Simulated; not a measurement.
# Run report: AlGaN2, single-point calculation (part 2 of 2)

The same run, continued: AlGaN2 (P-4m2, 64 atoms in the cell); DFT PBE, scalar-relativistic, plane waves, PAW, no spin polarisation; cutoff 420 eV, 2×2×2 k-mesh, Gaussian smearing of 0.05 eV. The structure derives from a Materials Project entry.

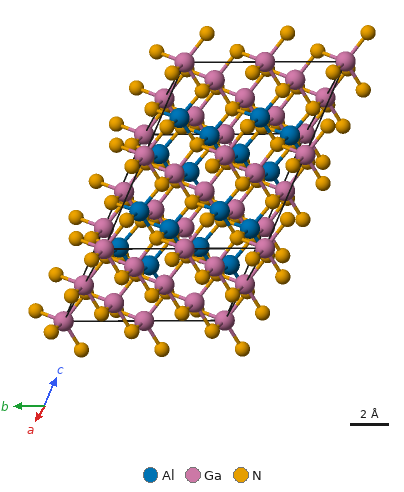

Figure 1. The structure (ball-and-stick view of the cell of the calculation, seen at an oblique angle; bonded neighbours outside the cell are drawn too). An atom can appear more than once, as a periodic image.

What the program printed, continued
```
  k-point 0: bands = ["-7.0784", "-6.3687", "-6.1145", "-6.1145", "-6.1145", "-6.1145", "-6.1145", "-6.1145", "-6.1145", "-6.1145", "-5.9989", "-5.9859", "-5.9859", "-5.9428", "-5.9428", "-5.7989", "-5.7989", "-5.7194", "-5.7194", "-5.6751", "-5.6751", "-5.6751", "-5.6751", "-5.6751", "-5.6751", "-5.6751", "-5.6751", "-5.6726", "-5.6726", "-5.6695", "-5.6320", "-5.6320", "-4.6155", "-4.6114", "-4.6114", "-4.6057", "-4.6042", "-4.6042", "-4.6036", "-4.6036",
      "-4.6036", "-4.6036", "-4.6036", "-4.6036", "-4.6036", "-4.6036", "-4.5915", "-4.5915", "-4.5863", "-4.5863", "-4.5576", "-4.5366", "-4.5366", "-4.5191", "-4.5034", "-4.5034", "-4.5034", "-4.5034", "-4.5034", "-4.5034", "-4.5034", "-4.5034", "-4.4931", "-4.4931", "-4.4931", "-4.4931", "-4.4931", "-4.4931", "-4.4931", "-4.4931", "-4.4831", "-4.4831", "-4.4811", "-4.4811", "-4.4804", "-4.4804", "-4.4467", "-4.4452", "-4.4452", "-4.4248",
      "-4.4067", "-4.4065", "-4.2780", "-4.2248", "-4.2248", "-4.2248", "-4.2248", "-4.2248", "-4.2248", "-4.2248", "-4.2248", "-3.9161", "-3.9161", "-3.8788", "-3.8788", "-3.6574", "-3.6574", "-3.3807", "-3.3807", "-3.2954", "-3.2736", "-3.2736", "-3.2736", "-3.2736", "-3.2736", "-3.2736", "-3.2736", "-3.2736", "-3.1821", "-3.1821", "-3.0312", "-3.0312", "1.6420", "1.6420", "2.2472", "2.2472", "2.3799", "2.8917", "3.1537", "3.1537",
      "3.2491", "3.2491", "3.2491", "3.2491", "3.2491", "3.2491", "3.2491", "3.2491", "3.2557", "3.4635", "3.9711", "3.9711", "4.0454", "4.4760", "4.5512", "4.5512", "4.5512", "4.5512", "4.5512", "4.5512", "4.5512", "4.5512", "4.5633", "4.7389", "4.7389", "4.7389", "4.7389", "4.7389", "4.7389", "4.7389", "4.7389", "5.1772", "5.2138", "5.2138", "5.4951", "5.4951", "5.5530", "5.5530", "5.8798", "6.0957",
      "6.0957", "6.1496", "6.1658", "6.1679", "6.1679", "6.5269", "6.5269", "6.5269", "6.5269", "6.5269", "6.5269", "6.5269", "6.5269", "6.6486", "6.6486", "6.6486", "6.6486", "6.6486", "6.6486", "6.6486", "6.6486", "6.8586", "6.8586", "7.4149", "7.4149", "7.4309", "7.4309", "7.4363", "7.4363", "7.5446", "7.5446", "7.5889", "7.5889", "7.5889", "7.5889", "7.5889", "7.5889", "7.5889", "7.5889", "7.7492",
      "7.7492", "7.8144", "7.8144", "7.8701", "7.8701", "8.1805", "8.4158", "8.4158", "11.2511", "11.7492", "11.7492", "12.0138", "13.6196", "13.6196", "13.6631", "13.8106", "14.3683", "14.3683", "14.3683", "14.3683", "14.3683", "14.3683", "14.3683", "14.3683", "14.6144", "14.6144", "14.7661", "14.8648", "14.8648", "14.8648", "14.8648", "14.8648", "14.8648", "14.8648", "14.8648", "14.9932", "14.9932", "15.5095", "15.5095", "15.5697",
      "15.5697"]
  k-point 1: bands = ["-6.8231", "-6.8231", "-6.2105", "-6.2105", "-6.2105", "-6.2105", "-6.0034", "-6.0034", "-6.0034", "-6.0034", "-5.9651", "-5.9651", "-5.9651", "-5.9651", "-5.7591", "-5.7591", "-5.7591", "-5.7591", "-5.7469", "-5.7469", "-5.7072", "-5.7072", "-5.7072", "-5.7072", "-5.6553", "-5.6553", "-5.6553", "-5.6553", "-5.6527", "-5.6527", "-5.6527", "-5.6527", "-4.6106", "-4.6106", "-4.6078", "-4.6078", "-4.6078", "-4.6078", "-4.6074", "-4.6074",
      "-4.6074", "-4.6074", "-4.5992", "-4.5992", "-4.5992", "-4.5992", "-4.5889", "-4.5889", "-4.5889", "-4.5889", "-4.5495", "-4.5495", "-4.5291", "-4.5291", "-4.5291", "-4.5291", "-4.5107", "-4.5107", "-4.5107", "-4.5107", "-4.5003", "-4.5003", "-4.5003", "-4.5003", "-4.4988", "-4.4988", "-4.4988", "-4.4988", "-4.4807", "-4.4807", "-4.4807", "-4.4807", "-4.4700", "-4.4700", "-4.4700", "-4.4700", "-4.4467", "-4.4467", "-4.4343", "-4.4343",
      "-4.4066", "-4.4066", "-4.2995", "-4.2995", "-4.2995", "-4.2995", "-4.0309", "-4.0309", "-4.0309", "-4.0309", "-3.8994", "-3.8994", "-3.8994", "-3.8994", "-3.7838", "-3.7838", "-3.6068", "-3.6068", "-3.6068", "-3.6068", "-3.5238", "-3.5238", "-3.5238", "-3.5238", "-3.1073", "-3.1073", "-3.1073", "-3.1073", "-3.0670", "-3.0670", "-3.0670", "-3.0670", "2.2438", "2.2438", "2.2438", "2.2438", "2.6956", "2.6956", "2.8987", "2.8987",
      "2.8987", "2.8987", "3.2176", "3.2176", "3.2176", "3.2176", "3.5391", "3.5391", "3.5391", "3.5391", "3.5683", "3.5683", "3.6892", "3.6892", "3.8552", "3.8552", "3.8552", "3.8552", "4.7939", "4.7939", "4.7939", "4.7939", "5.2135", "5.2135", "5.2135", "5.2135", "5.4104", "5.4104", "5.4153", "5.4153", "5.4153", "5.4153", "5.4779", "5.4779", "5.4779", "5.4779", "5.5590", "5.5590", "5.5590", "5.5590",
      "5.6426", "5.6426", "5.6426", "5.6426", "5.7215", "5.7215", "6.3617", "6.3617", "6.3617", "6.3617", "6.7206", "6.7206", "6.7206", "6.7206", "6.7920", "6.7920", "6.7920", "6.7920", "7.0897", "7.0897", "7.1253", "7.1253", "7.1253", "7.1253", "7.1987", "7.1987", "7.1987", "7.1987", "7.4258", "7.4258", "7.4258", "7.4258", "7.4701", "7.4701", "7.4701", "7.4701", "7.7942", "7.7942", "7.7942", "7.7942",
      "7.8090", "7.8090", "7.8090", "7.8090", "8.0364", "8.0364", "8.0364", "8.0364", "12.3282", "12.3282", "12.8764", "12.8764", "13.0157", "13.0157", "13.0157", "13.0157", "13.6106", "13.6106", "13.6106", "13.6106", "14.5181", "14.5181", "14.5181", "14.5181", "14.5292", "14.5292", "14.5292", "14.5292", "15.3433", "15.3433", "15.3433", "15.3433", "15.5150", "15.5150", "15.5150", "15.5150", "15.8889", "15.8889", "15.9656", "15.9656",
      "15.9656"]
  k-point 2: bands = ["-6.7622", "-6.7622", "-6.3883", "-6.3883", "-6.0861", "-6.0861", "-6.0861", "-6.0861", "-6.0100", "-6.0100", "-6.0100", "-6.0100", "-5.8055", "-5.8055", "-5.7639", "-5.7639", "-5.7518", "-5.7518", "-5.7122", "-5.7122", "-5.7122", "-5.7122", "-5.7050", "-5.7050", "-5.7050", "-5.7050", "-5.6786", "-5.6786", "-5.6634", "-5.6634", "-5.6438", "-5.6438", "-4.6346", "-4.6346", "-4.6230", "-4.6230", "-4.6028", "-4.6028", "-4.6028", "-4.6028",
      "-4.5989", "-4.5989", "-4.5989", "-4.5989", "-4.5859", "-4.5859", "-4.5792", "-4.5792", "-4.5733", "-4.5733", "-4.5258", "-4.5258", "-4.5206", "-4.5206", "-4.5206", "-4.5206", "-4.5124", "-4.5124", "-4.5114", "-4.5114", "-4.5093", "-4.5093", "-4.5079", "-4.5079", "-4.4903", "-4.4903", "-4.4903", "-4.4903", "-4.4893", "-4.4893", "-4.4893", "-4.4893", "-4.4795", "-4.4795", "-4.4795", "-4.4795", "-4.4608", "-4.4608", "-4.4416", "-4.4416",
      "-4.4281", "-4.4281", "-4.4271", "-4.4271", "-4.1641", "-4.1641", "-4.1641", "-4.1641", "-4.0148", "-4.0148", "-4.0148", "-4.0148", "-3.9183", "-3.9183", "-3.6414", "-3.6414", "-3.4429", "-3.4429", "-3.4429", "-3.4429", "-3.4278", "-3.4278", "-3.3108", "-3.3108", "-3.2965", "-3.2965", "-3.2965", "-3.2965", "-3.1420", "-3.1420", "-3.1088", "-3.1088", "2.3162", "2.3162", "2.3162", "2.3162", "2.9432", "2.9432", "2.9540", "2.9540",
      "2.9540", "2.9540", "3.0563", "3.0563", "3.0844", "3.0844", "3.0844", "3.0844", "3.2218", "3.2218", "3.7144", "3.7144", "3.7565", "3.7565", "3.9193", "3.9193", "4.2137", "4.2137", "4.2137", "4.2137", "4.3603", "4.3603", "4.9298", "4.9298", "5.1975", "5.1975", "5.1975", "5.1975", "5.2727", "5.2727", "5.2960", "5.2960", "5.5747", "5.5747", "5.8138", "5.8138", "6.1094", "6.1094", "6.2554", "6.2554",
      "6.2732", "6.2732", "6.3075", "6.3075", "6.3075", "6.3075", "6.3769", "6.3769", "6.4051", "6.4051", "6.5705", "6.5705", "6.5705", "6.5705", "6.7239", "6.7239", "6.7288", "6.7288", "6.8684", "6.8684", "6.9193", "6.9193", "6.9193", "6.9193", "7.0060", "7.0060", "7.0060", "7.0060", "7.1875", "7.1875", "7.3893", "7.3893", "7.3893", "7.3893", "7.5217", "7.5217", "7.5217", "7.5217", "7.7176", "7.7176",
      "7.7176", "7.7176", "7.8664", "7.8664", "8.0617", "8.0617", "8.1593", "8.1593", "12.7637", "12.7637", "12.7850", "12.7850", "13.0605", "13.0605", "13.2598", "13.2598", "13.9826", "13.9826", "14.2315", "14.2315", "14.2923", "14.2923", "14.3184", "14.3184", "14.3184", "14.3184", "14.4346", "14.4346", "14.4346", "14.4346", "14.6007", "14.6007", "15.0498", "15.0498", "15.0498", "15.0498", "15.6647", "15.6647", "15.6647", "15.6647",
      "15.6926"]
  k-point 3: bands = ["-6.5964", "-6.5964", "-6.4215", "-6.4215", "-6.4215", "-6.4215", "-6.1768", "-6.1768", "-5.8302", "-5.8302", "-5.8110", "-5.8110", "-5.8094", "-5.8094", "-5.8094", "-5.8094", "-5.7875", "-5.7875", "-5.7204", "-5.7204", "-5.7204", "-5.7204", "-5.6833", "-5.6833", "-5.6804", "-5.6804", "-5.6777", "-5.6777", "-5.6777", "-5.6777", "-5.6724", "-5.6724", "-4.6016", "-4.6016", "-4.5985", "-4.5985", "-4.5985", "-4.5985", "-4.5980", "-4.5980",
      "-4.5954", "-4.5954", "-4.5604", "-4.5604", "-4.5604", "-4.5604", "-4.5580", "-4.5580", "-4.5564", "-4.5564", "-4.5564", "-4.5564", "-4.5547", "-4.5547", "-4.5518", "-4.5518", "-4.5485", "-4.5485", "-4.5485", "-4.5485", "-4.5453", "-4.5453", "-4.5004", "-4.5004", "-4.4780", "-4.4780", "-4.4605", "-4.4605", "-4.4605", "-4.4605", "-4.4549", "-4.4549", "-4.4462", "-4.4462", "-4.4462", "-4.4462", "-4.4441", "-4.4441", "-4.4438", "-4.4438",
      "-4.4438", "-4.4438", "-4.4437", "-4.4437", "-4.4435", "-4.4435", "-4.3954", "-4.3954", "-3.8881", "-3.8881", "-3.6253", "-3.6253", "-3.5697", "-3.5697", "-3.5697", "-3.5697", "-3.5082", "-3.5082", "-3.4937", "-3.4937", "-3.4937", "-3.4937", "-3.4430", "-3.4430", "-3.3364", "-3.3364", "-3.3364", "-3.3364", "-3.2245", "-3.2245", "-3.1848", "-3.1848", "2.3016", "2.3016", "2.6881", "2.6881", "2.6881", "2.6881", "2.9500", "2.9500",
      "2.9814", "2.9814", "2.9814", "2.9814", "3.0932", "3.0932", "3.2152", "3.2152", "3.3087", "3.3087", "3.4103", "3.4103", "3.4103", "3.4103", "3.8299", "3.8299", "3.9611", "3.9611", "4.4207", "4.4207", "4.8046", "4.8046", "4.8046", "4.8046", "5.5524", "5.5524", "5.5524", "5.5524", "5.6516", "5.6516", "5.7341", "5.7341", "5.7341", "5.7341", "5.7523", "5.7523", "5.7523", "5.7523", "5.8100", "5.8100",
      "5.8314", "5.8314", "5.8326", "5.8326", "6.0113", "6.0113", "6.3403", "6.3403", "6.3736", "6.3736", "6.5602", "6.5602", "6.7713", "6.7713", "6.7713", "6.7713", "6.7952", "6.7952", "6.7952", "6.7952", "6.9358", "6.9358", "6.9491", "6.9491", "6.9491", "6.9491", "7.0141", "7.0141", "7.1375", "7.1375", "7.2069", "7.2069", "7.4522", "7.4522", "7.4900", "7.4900", "7.6385", "7.6385", "7.9800", "7.9800",
      "7.9800", "7.9800", "8.0349", "8.0349", "8.0349", "8.0349", "8.2758", "8.2758", "13.1360", "13.1360", "13.4626", "13.4626", "13.4723", "13.4723", "13.4723", "13.4723", "13.6877", "13.6877", "13.7404", "13.7404", "13.9010", "13.9010", "13.9010", "13.9010", "14.1453", "14.1453", "14.1453", "14.1453", "14.1972", "14.1972", "14.2267", "14.2267", "14.2267", "14.2267", "14.8666", "14.8666", "15.3158", "15.3158", "15.5296", "15.5296",
      "15.6188"]
```

Summary

| quantity | value |
| --- | --- |
| outcome | converged |
| space group (tolerance 0.01 Å) | P-4m2 (115) |
| electrons treated | 416 |
| free energy | −81473.4714 eV |
| Fermi energy | 9.834 eV |
| gap on the k-point mesh | 2.84 eV |
| largest force (length of the vector) | 0.001 eV/Å |
| hardware | 8 threads of Arm Neoverse V2, 24 GiB of memory available, shared host |
| wall time | 5.2 s (CPU time 39 s) |
| peak memory | 3.6 GiB |
